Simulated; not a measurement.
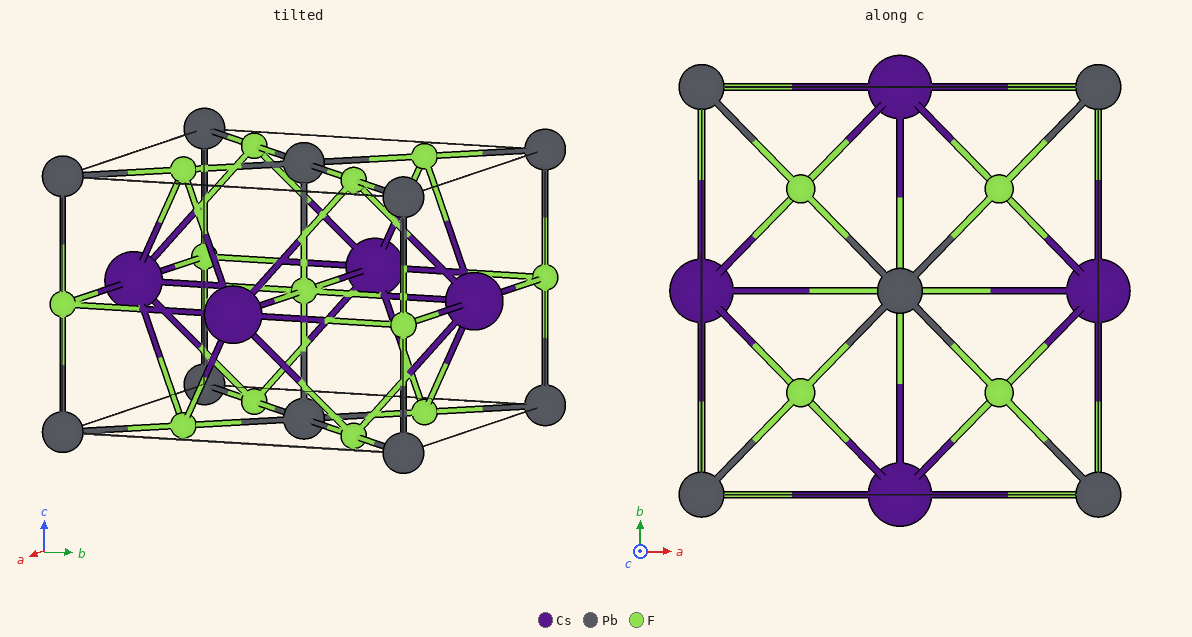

An orthographic ball-and-stick view of the structure, slightly off an axis and along the c axis. Atoms at the boundary of the conventional unit cell (the box) are drawn once for each face, edge or corner they touch.

CsPbF3, space group Cmmm (No. 65), a = 6.745 Å, b = 6.928 Å, c = 4.834 Å, α = 90.00°, β = 90.00°, γ = 90.00°. It goes back to a structure as deposited in the Crystallography Open Database. The cell was then strained or its atoms displaced on purpose. It went into a calculation with the program.

This one geometry was computed with an electronic-structure code (DFT, plane waves, PAW) at three levels of theory: PBE, r2SCAN and HSE06. It was relaxed with r2SCAN and then strained.

> Which level gives the highest pressure at this volume, and what does that say about its equilibrium volume?

Highest: PBE (1.9 GPa), which points to the largest equilibrium volume. Lowest, with the smallest volume: r2SCAN (0.0 GPa). Levels within 0.5 GPa of each other can't be told apart.

> How does the band gap change with the level of theory?

PBE: a gap of 2.70 eV, direct; r2SCAN: a gap of 3.10 eV, direct; HSE06: a gap of 3.73 eV, direct.

> Collect the results in a table.

| level | cutoff (eV) | k-mesh of the run's cell | gap (eV) | pressure (GPa) |
| --- | --- | --- | --- | --- |
| PBE | 420 | 6×6×6 | 2.70 | 1.9 |
| r2SCAN | 500 | 6×6×6 | 3.10 | 0.0 |
| HSE06 | 420 | 4×4×4 | 3.73 | 0.9 |

Gaps are taken on the k-mesh or band path of each run.

Wall time of the runs with 5 atoms in the input: PBE single point, 3 s; r2SCAN single point, 7.1 s; HSE06 single point, 51 s. They ran on 4 threads of Arm Neoverse V1. Launch command: `dft run input.yaml --threads 4 --pin off --max-ram 4608MiB --backend cpu --events-out ev --progress --plain --runs-dir out`. The times give a sense of scale, and aren't a controlled comparison. The hosts were shared with other jobs. The program was a development build.
